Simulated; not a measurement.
## Geometry relaxation, with input and output: GdRh3B2 (part 2 of 3)

The same run, continued: GdRh3B2 (P6/mmm, 6 atoms in the cell); DFT PBEsol, scalar-relativistic, plane waves, PAW, spin-polarised; cutoff 420 eV, 9×9×10 k-mesh, Gaussian smearing of 0.05 eV, collinear spins. The structure derives from an entry of the Crystallography Open Database.

Geometry of the input (Å; fractional positions):
```
5.4210  0.0000  0.0000
-2.7105  4.6947  0.0000
0.0000  0.0000  3.1223
Gd 0.0000  0.0000  0.0000
B  0.3333  0.6667  0.0000
B  0.6667  0.3333  0.0000
Rh 0.5000  0.0000  0.5000
Rh 0.5000  0.5000  0.5000
Rh -0.0000  0.5000  0.5000
```

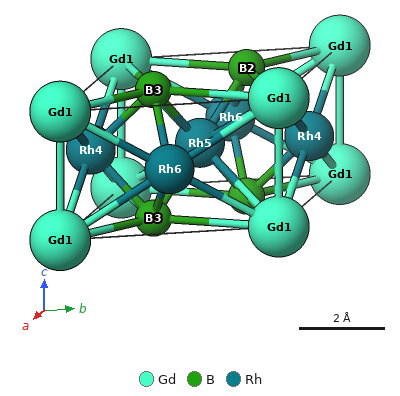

The geometry at step 2 of the log (ball-and-stick view of the cell of the calculation, seen slightly off an axis; atoms are numbered from 1 in the order of the input).

The program's output, continued
```
SCF iter   1: F=—  HF=-28577.901647 eV  |F-HF|=—  |Δ(HF+E_count)|=         —  Δρ=5.65e-1 (↑2.38e-1 ↓5.65e-1)  dr2=7.33e2  dr2_m=3.01e1  M=1.097 μB ∫|m|=1.286 μB  β_m=0.02  ethr=3.10e-3  ⟨swp⟩=6.3  Hψ=24304  notcnv=0
Mixer restart at iter 1: flushing history
preconditioner: auto → Kerker (q_TF=auto, 2.702 Å⁻¹)  [metal: Δε(μ)=0.010 eV  Ē_g=8.828 eV  σ=0.050 eV  W_gap=0.11  n_scr=32 (ndim 8)  ℏωp=29.2 eV  f_vac=0.000  D(μ)=6.13/eV (n_scr^D=68)]
spin=Collinear: Kerker preconditioning applied to the charge; magnetization (m = ρ↑ − ρ↓) channel mixes plain (no charge-response kernel on spin).
SCF iter   2: F=—  HF=-28564.215661 eV  |F-HF|=—  |Δ(HF+E_count)|=    1.37e1  Δρ=3.47e-1 (↑2.08e-1 ↓3.47e-1)  dr2=3.81e2  dr2_m=8.05e0  M=2.920 μB ∫|m|=3.150 μB  β_m=0.04  ethr=3.10e-3  ⟨swp⟩=2.6  Hψ=12411  notcnv=0  defer=756
Mixer restart at iter 2: flushing history
SCF iter   3: F=—  HF=-28559.120400 eV  |F-HF|=—  |Δ(HF+E_count)|=    5.10e0  Δρ=1.92e-1 (↑1.56e-1 ↓1.92e-1)  dr2=4.57e1  dr2_m=1.51e1  M=7.256 μB ∫|m|=7.539 μB  β_m=0.16  ethr=3.10e-3  ⟨swp⟩=2.9  Hψ=12047  notcnv=0  defer=573
Mixer restart at iter 3: flushing history
SCF iter   4: F=—  HF=-28557.564466 eV  |F-HF|=—  |Δ(HF+E_count)|=    1.56e0  Δρ=1.69e-1 (↑1.36e-1 ↓1.69e-1)  dr2=3.70e1  dr2_m=1.12e1  M=7.246 μB ∫|m|=7.480 μB  β_m=0.24  ethr=3.10e-3  ⟨swp⟩=2.2  Hψ=9617  notcnv=0  defer=528
Mixer restart at iter 4: flushing history
SCF iter   5: F=—  HF=-28555.577541 eV  |F-HF|=—  |Δ(HF+E_count)|=    1.99e0  Δρ=1.38e-1 (↑1.09e-1 ↓1.38e-1)  dr2=2.66e1  dr2_m=7.05e0  M=7.277 μB ∫|m|=7.451 μB  β_m=0.36  ethr=3.10e-3  ⟨swp⟩=2.4  Hψ=10473  notcnv=0  defer=528
Mixer restart at iter 5: flushing history
SCF iter   6: F=—  HF=-28553.379885 eV  |F-HF|=—  |Δ(HF+E_count)|=    2.20e0  Δρ=1.02e-1 (↑7.69e-2 ↓1.02e-1)  dr2=1.59e1  dr2_m=3.36e0  M=7.296 μB ∫|m|=7.424 μB  β_m=0.54  ethr=3.10e-3  ⟨swp⟩=2.0  Hψ=11731  notcnv=0  defer=551
Mixer restart at iter 6: flushing history
SCF iter   7: F=—  HF=-28551.628481 eV  |F-HF|=—  |Δ(HF+E_count)|=    1.75e0  Δρ=6.24e-2 (↑4.40e-2 ↓6.24e-2)  dr2=6.89e0  dr2_m=9.67e-1  M=7.256 μB ∫|m|=7.378 μB  β_m=0.85  ethr=3.10e-3  ⟨swp⟩=2.2  Hψ=11679  notcnv=0  defer=556
Mixer restart at iter 7: flushing history
SCF iter   8: F=—  HF=-28551.323234 eV  |F-HF|=—  |Δ(HF+E_count)|=   3.05e-1  Δρ=2.53e-2 (↑1.74e-2 ↓2.53e-2)  dr2=1.16e0  dr2_m=7.55e-2  M=7.034 μB ∫|m|=7.240 μB  β_m=0.30  ethr=3.10e-3  ⟨swp⟩=2.2  Hψ=10907  notcnv=0  defer=584
Mixer restart at iter 8: flushing history
spin-set hold released at iteration 8 (site moments contracting): the magnetisation degrees of freedom join the quasi-Newton model from the next iteration; the mixer history was flushed
SCF iter   9: F=—  HF=-28552.592385 eV  |F-HF|=—  |Δ(HF+E_count)|=    1.27e0  Δρ=1.81e-2 (↑1.02e-2 ↓1.81e-2)  dr2=2.51e-1  dr2_m=5.71e-2  M=7.064 μB ∫|m|=7.234 μB  β_m=0.65  ethr=1.55e-3  ⟨swp⟩=2.0  Hψ=11199  notcnv=0  defer=584
SCF iter  10: F=—  HF=-28554.030263 eV  |F-HF|=—  |Δ(HF+E_count)|=    1.44e0  Δρ=9.63e-3 (↑9.63e-3 ↓8.81e-3)  dr2=3.07e-1  dr2_m=5.45e-4  M=7.056 μB ∫|m|=7.243 μB  β_m=0.59  ethr=3.35e-4  ⟨swp⟩=2.5  Hψ=14721  notcnv=0  defer=580
SCF iter  11: F=—  HF=-28553.976506 eV  |F-HF|=—  |Δ(HF+E_count)|=   5.38e-2  Δρ=2.25e-3 (↑2.25e-3 ↓1.59e-3)  dr2=1.51e-2  dr2_m=3.76e-4  M=7.036 μB ∫|m|=7.199 μB  β_m=0.77  ethr=3.35e-4  ⟨swp⟩=2.2  Hψ=11347  notcnv=0  defer=585
SCF iter  12: F=—  HF=-28553.974111 eV  |F-HF|=—  |Δ(HF+E_count)|=   2.39e-3  Δρ=1.36e-3 (↑6.91e-4 ↓1.36e-3)  dr2=2.47e-3  dr2_m=1.43e-4  M=7.022 μB ∫|m|=7.167 μB  β_m=0.72  ethr=2.01e-5  ⟨swp⟩=2.0  Hψ=11831  notcnv=0  defer=584
SCF iter  13: F=—  HF=-28553.973964 eV  |F-HF|=—  |Δ(HF+E_count)|=   1.47e-4  Δρ=5.41e-4 (↑5.41e-4 ↓4.60e-4)  dr2=1.29e-3  dr2_m=9.47e-6  M=7.025 μB ∫|m|=7.171 μB  β_m=0.67  ethr=3.30e-6  ⟨swp⟩=2.0  Hψ=11132  notcnv=0  defer=584
SCF iter  14: F=—  HF=-28553.973759 eV  |F-HF|=—  |Δ(HF+E_count)|=   2.05e-4  Δρ=2.68e-4 (↑2.68e-4 ↓2.12e-4)  dr2=1.40e-4  dr2_m=1.36e-5  M=7.024 μB ∫|m|=7.166 μB  β_m=0.84  ethr=1.72e-6  ⟨swp⟩=2.0  Hψ=10285  notcnv=0  defer=584
SCF iter  15: F=—  HF=-28553.973769 eV  |F-HF|=—  |Δ(HF+E_count)|=   1.02e-5  Δρ=1.15e-4 (↑1.15e-4 ↓6.39e-5)  dr2=2.59e-5  dr2_m=1.72e-6  M=7.023 μB ∫|m|=7.162 μB  β_m=0.92  ethr=1.87e-7  ⟨swp⟩=2.0  Hψ=8683  notcnv=0  defer=584
SCF iter  16: F=—  HF=-28553.973772 eV  |F-HF|=—  |Δ(HF+E_count)|=   3.03e-6  Δρ=3.33e-5 (↑3.33e-5 ↓2.03e-5)  dr2=3.31e-6  dr2_m=9.79e-8  M=7.022 μB ∫|m|=7.160 μB  β_m=0.96  ethr=3.46e-8  ⟨swp⟩=2.0  Hψ=9636  notcnv=0  defer=584
iter 17 did not close the SCF: its close was put off until two iterations running show no level that it waits for move by more than its bar (scf_convergence_deferred on its scf_iter line)
SCF iter  17: F=-28553.973772 eV  HF=-28553.973772 eV  |F-HF|=4.34e-8  |Δ(HF+E_count)|=   9.56e-8  Δρ=5.03e-6 (↑4.60e-6 ↓5.03e-6)  dr2=5.99e-8  dr2_m=1.62e-9  M=7.022 μB ∫|m|=7.160 μB  β_m=0.98  ethr=1.33e-10  ⟨swp⟩=14.3  Hψ=53052  notcnv=0
iter 18 did not close the SCF: its close was put off until two iterations running show no level that it waits for move by more than its bar (scf_convergence_deferred on its scf_iter line)
SCF iter  18: F=-28553.973772 eV  HF=-28553.973772 eV  |F-HF|=2.18e-11  |Δ(HF+E_count)|=   1.13e-9  Δρ=1.25e-6 (↑1.25e-6 ↓1.25e-6)  dr2=2.01e-9  dr2_m=2.57e-10  M=7.022 μB ∫|m|=7.160 μB  β_m=0.99  ethr=7.99e-11  ⟨swp⟩=5.8  Hψ=39245  notcnv=0
SCF iter  19: F=-28553.973772 eV  HF=-28553.973772 eV  |F-HF|=2.18e-11  |Δ(HF+E_count)|=   1.06e-9  Δρ=3.68e-7 (↑3.68e-7 ↓3.07e-7)  dr2=2.18e-10  dr2_m=4.48e-11  M=7.022 μB ∫|m|=7.160 μB  ethr=2.68e-12  ⟨swp⟩=4.9  Hψ=35180  notcnv=0
SCF 1 converged in 19 iterations: F = -28553.973772 eV  dr2 = 2.18e-10
  greatest PAW one-centre occupation: 1.000 electrons in one spin orbital (limit 2), on the Rh atom at site 4 (counted from 0), in its partial waves of l = 0
relax step   1: F+E_penalty+E_count = -28553.97377212 eV  Δ(F+E_penalty+E_count) = +0.000e0 eV  max|allowed force component| = 2.776e-17 eV/Å  Δτ_max = 0.0000 Å  P = -5.156 GPa  Ω = 79.462 Å³  (19 SCF iters, dr2 threshold 1.00e-7 eV, accepted)
Crystal: 6 atoms, lattice volume = 76.543 Å³
Basis set: ecut = 420 eV, 1517 PW (Γ), exchange–correlation on 80×80×48 points (8 copies of the dense FFT grid, shifted against one another)
Initial density: handed on by an earlier stage of this run
Starting moments: Σ|m| = 7.67 μB on 1 of 6 sites; this step starts from the density that it was given
Initial wavefunctions: those handed on with the density
iter 1 solved again at ethr=1.68e-4 eV; its pass at ethr=3.10e-3 eV (dr2=1.26e-1 eV) is discarded
SCF iter   1: F=—  HF=-28554.008999 eV  |F-HF|=—  |Δ(HF+E_count)|=         —  Δρ=6.82e-3 (↑6.53e-3 ↓6.82e-3)  dr2=1.26e-1  dr2_m=1.25e-2  M=7.004 μB ∫|m|=7.158 μB  β_m=0.30  ethr=1.68e-4  ⟨swp⟩=1.4  Hψ=31670  notcnv=0
preconditioner: auto → Kerker (q_TF=auto, 2.719 Å⁻¹)  [metal: Δε(μ)=0.039 eV  Ē_g=8.812 eV  σ=0.050 eV  W_gap=0.41  n_scr=26 (ndim 8)  ℏωp=29.7 eV  f_vac=0.000  D(μ)=1.48/eV (n_scr^D=6)]
spin=Collinear: Kerker preconditioning applied to the charge; magnetization (m = ρ↑ − ρ↓) channel mixes plain (no charge-response kernel on spin).
SCF iter   2: F=—  HF=-28553.994371 eV  |F-HF|=—  |Δ(HF+E_count)|=   1.46e-2  Δρ=4.33e-3 (↑3.51e-3 ↓4.33e-3)  dr2=1.82e-2  dr2_m=7.72e-3  M=7.007 μB ∫|m|=7.158 μB  β_m=0.41  ethr=1.68e-4  ⟨swp⟩=2.0  Hψ=8945  notcnv=0
preconditioner: auto → Resta (q_TF=auto, 2.719 Å⁻¹)  ε∞=12.3  [insulator: Δε(μ)=0.066 eV  Ē_g=8.827 eV  σ=0.050 eV  W_gap=0.64  n_scr=26 (ndim 8)  ℏωp=29.7 eV  f_vac=0.000  D(μ)=1.49/eV (n_scr^D=6)  ε∞_Penn≈12.3]
spin=Collinear: Resta preconditioning applied to the charge; magnetization (m = ρ↑ − ρ↓) channel mixes plain (no charge-response kernel on spin).
SCF iter   3: F=—  HF=-28553.994137 eV  |F-HF|=—  |Δ(HF+E_count)|=   2.35e-4  Δρ=1.86e-3 (↑1.80e-3 ↓1.86e-3)  dr2=1.28e-3  dr2_m=1.90e-3  M=7.006 μB ∫|m|=7.149 μB  β_m=0.58  ethr=2.43e-5  ⟨swp⟩=2.0  Hψ=10582  notcnv=0
SCF iter   4: F=—  HF=-28553.995316 eV  |F-HF|=—  |Δ(HF+E_count)|=   1.18e-3  Δρ=8.77e-4 (↑3.56e-4 ↓8.77e-4)  dr2=8.14e-4  dr2_m=1.16e-4  M=7.006 μB ∫|m|=7.148 μB  β_m=0.50  ethr=1.70e-6  ⟨swp⟩=2.0  Hψ=11701  notcnv=0
SCF iter   5: F=—  HF=-28553.995072 eV  |F-HF|=—  |Δ(HF+E_count)|=   2.44e-4  Δρ=1.13e-4 (↑1.13e-4 ↓1.11e-4)  dr2=1.69e-5  dr2_m=4.04e-6  M=7.004 μB ∫|m|=7.142 μB  β_m=0.72  ethr=1.09e-6  ⟨swp⟩=2.0  Hψ=10724  notcnv=0
SCF iter   6: F=—  HF=-28553.995079 eV  |F-HF|=—  |Δ(HF+E_count)|=   6.91e-6  Δρ=4.68e-5 (↑2.30e-5 ↓4.68e-5)  dr2=3.29e-6  dr2_m=3.57e-7  M=7.004 μB ∫|m|=7.141 μB  β_m=0.84  ethr=2.25e-8  ⟨swp⟩=2.0  Hψ=12698  notcnv=0
iter 7 did not close the SCF: its close was put off until two iterations running show no level that it waits for move by more than its bar (scf_convergence_deferred on its scf_iter line)
SCF iter   7: F=-28553.995079 eV  HF=-28553.995079 eV  |F-HF|=4.70e-8  |Δ(HF+E_count)|=   1.51e-8  Δρ=7.92e-6 (↑6.63e-6 ↓7.92e-6)  dr2=1.16e-7  dr2_m=1.77e-8  M=7.004 μB ∫|m|=7.140 μB  β_m=0.92  ethr=8.00e-10  ⟨swp⟩=8.6  Hψ=50631  notcnv=0
iter 8 did not close the SCF: its close was put off until two iterations running show no level that it waits for move by more than its bar (scf_convergence_deferred on its scf_iter line)
SCF iter   8: F=-28553.995079 eV  HF=-28553.995079 eV  |F-HF|=5.73e-9  |Δ(HF+E_count)|=   1.37e-8  Δρ=1.75e-6 (↑1.54e-6 ↓1.75e-6)  dr2=9.02e-9  dr2_m=1.80e-10  M=7.004 μB ∫|m|=7.140 μB  β_m=0.96  ethr=1.55e-10  ⟨swp⟩=6.2  Hψ=42993  notcnv=0
SCF iter   9: F=-28553.995079 eV  HF=-28553.995079 eV  |F-HF|=7.28e-12  |Δ(HF+E_count)|=   1.08e-9  Δρ=2.81e-7 (↑2.58e-7 ↓2.81e-7)  dr2=1.53e-10  dr2_m=1.28e-11  M=7.004 μB ∫|m|=7.140 μB  ethr=1.20e-11  ⟨swp⟩=5.7  Hψ=37436  notcnv=0
SCF 2 converged in 9 iterations: F = -28553.995079 eV  dr2 = 1.53e-10
  greatest PAW one-centre occupation: 1.000 electrons in one spin orbital (limit 2), on the Rh atom at site 5 (counted from 0), in its partial waves of l = 0
relax step   2: F+E_penalty+E_count = -28553.99507856 eV  Δ(F+E_penalty+E_count) = -2.131e-2 eV  max|allowed force component| = 1.480e-16 eV/Å  Δτ_max = 0.0000 Å  P = +3.333 GPa  Ω = 76.543 Å³  energy of the carried Pulay correction = +2.141e-3 eV  (9 SCF iters, dr2 threshold 6.00e-7 eV, accepted)
Crystal: 6 atoms, lattice volume = 77.695 Å³
iter 1 solved again at ethr=2.60e-5 eV; its pass at ethr=3.10e-3 eV (dr2=1.95e-2 eV) is discarded
SCF iter   1: F=—  HF=-28554.009991 eV  |F-HF|=—  |Δ(HF+E_count)|=         —  Δρ=2.83e-3 (↑2.71e-3 ↓2.83e-3)  dr2=2.05e-2  dr2_m=2.39e-3  M=7.010 μB ∫|m|=7.137 μB  β_m=0.30  ethr=2.60e-5  ⟨swp⟩=1.6  Hψ=30659  notcnv=0
preconditioner: auto → Kerker (q_TF=auto, 2.712 Å⁻¹)  [metal: Δε(μ)=0.016 eV  Ē_g=8.763 eV  σ=0.050 eV  W_gap=0.17  n_scr=32 (ndim 8)  ℏωp=29.5 eV  f_vac=0.000  D(μ)=1.80/eV (n_scr^D=8)]
spin=Collinear: Kerker preconditioning applied to the charge; magnetization (m = ρ↑ − ρ↓) channel mixes plain (no charge-response kernel on spin).
SCF iter   2: F=—  HF=-28554.007708 eV  |F-HF|=—  |Δ(HF+E_count)|=   2.28e-3  Δρ=1.83e-3 (↑1.49e-3 ↓1.83e-3)  dr2=2.94e-3  dr2_m=1.44e-3  M=7.009 μB ∫|m|=7.137 μB  β_m=0.41  ethr=2.60e-5  ⟨swp⟩=1.2  Hψ=7224  notcnv=0
SCF iter   3: F=—  HF=-28554.007743 eV  |F-HF|=—  |Δ(HF+E_count)|=   3.50e-5  Δρ=8.00e-4 (↑7.48e-4 ↓8.00e-4)  dr2=2.19e-4  dr2_m=3.46e-4  M=7.010 μB ∫|m|=7.141 μB  β_m=0.59  ethr=3.93e-6  ⟨swp⟩=2.1  Hψ=10544  notcnv=0
SCF iter   4: F=—  HF=-28554.007952 eV  |F-HF|=—  |Δ(HF+E_count)|=   2.08e-4  Δρ=3.45e-4 (↑1.46e-4 ↓3.45e-4)  dr2=1.32e-4  dr2_m=1.67e-5  M=7.010 μB ∫|m|=7.141 μB  β_m=0.51  ethr=2.91e-7  ⟨swp⟩=2.0  Hψ=11458  notcnv=0
SCF iter   5: F=—  HF=-28554.007908 eV  |F-HF|=—  |Δ(HF+E_count)|=   4.35e-5  Δρ=5.50e-5 (↑4.59e-5 ↓5.50e-5)  dr2=5.64e-6  dr2_m=6.31e-7  M=7.011 μB ∫|m|=7.144 μB  β_m=0.75  ethr=1.76e-7  ⟨swp⟩=2.0  Hψ=10861  notcnv=0
SCF iter   6: F=—  HF=-28554.007909 eV  |F-HF|=—  |Δ(HF+E_count)|=   3.02e-7  Δρ=2.24e-5 (↑1.42e-5 ↓2.24e-5)  dr2=1.09e-6  dr2_m=5.43e-8  M=7.011 μB ∫|m|=7.144 μB  β_m=0.88  ethr=7.52e-9  ⟨swp⟩=2.1  Hψ=11784  notcnv=0
SCF iter   7: F=-28554.007909 eV  HF=-28554.007909 eV  |F-HF|=1.47e-8  |Δ(HF+E_count)|=   8.06e-8  Δρ=4.77e-6 (↑4.77e-6 ↓2.70e-6)  dr2=4.35e-8  dr2_m=2.30e-9  M=7.011 μB ∫|m|=7.145 μB  ethr=8.00e-10  ⟨swp⟩=9.2  Hψ=47521  notcnv=0
SCF 3 converged in 7 iterations: F = -28554.007909 eV  dr2 = 4.35e-8
relax step   3: F+E_penalty+E_count = -28554.00790855 eV  Δ(F+E_penalty+E_count) = -1.283e-2 eV  max|allowed force component| = 5.551e-17 eV/Å  Δτ_max = 0.0000 Å  P = -0.237 GPa  Ω = 77.695 Å³  energy of the carried Pulay correction = +1.278e-3 eV  (7 SCF iters, dr2 threshold 6.00e-7 eV, accepted)
Crystal: 6 atoms, lattice volume = 77.617 Å³
iter 1 solved again at ethr=1.22e-7 eV; its pass at ethr=3.10e-3 eV (dr2=9.17e-5 eV) is discarded
```

The PBEsol cell relaxation behind this (6 atoms in its input) needed 15 s on 8 threads of Intel Xeon 6975P-C (Granite Rapids), with a peak memory of 0.87 GiB. The command was `dft run input.yaml --threads 8 --pin off --max-ram 14336MiB --backend cpu --events-out ev --progress --plain --runs-dir out`. The host was shared with other jobs. The program was a development build.
